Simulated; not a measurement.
MnAs (space group P6_3/mmc, No. 194): the input geometry of an electronic-structure calculation (not necessarily at equilibrium).

```
Mn As
1.0
     3.71000    0.00000    0.00000
    -1.85500    3.21295    0.00000
     0.00000    0.00000    5.69100
Mn As
2 2
Cartesian
  0.0000 0.0000 0.0000
  0.0000 0.0000 2.8455
  0.0000 2.1420 1.4227
  1.8550 1.0710 4.2683
```

Describe the stacking along c, with columns A (0, 0), B (1/3, 2/3), C (2/3, 1/3) of the hexagonal mesh.

Mn(A) – As(B) – Mn(A) – As(C) (four layers in 5.69 Å).

As layers alone: BC, the hexagonal close-packed type.

Mn: two octahedral sites in each hexagonal cell.

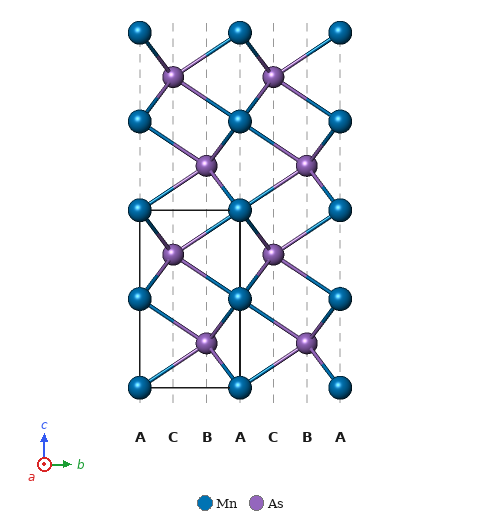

Projection along an edge of the hexagonal mesh, stacking direction c upwards. The dashed lines mark the three columns A (0, 0), B (1/3, 2/3) and C (2/3, 1/3). The sequence starts with the first layer at or above the cell's origin.

The run behind this (4 atoms in its input) took 12 s on 2 threads of AMD EPYC (Zen 3), with a peak memory of 0.48 GiB. The host was shared, and the program was a development build.
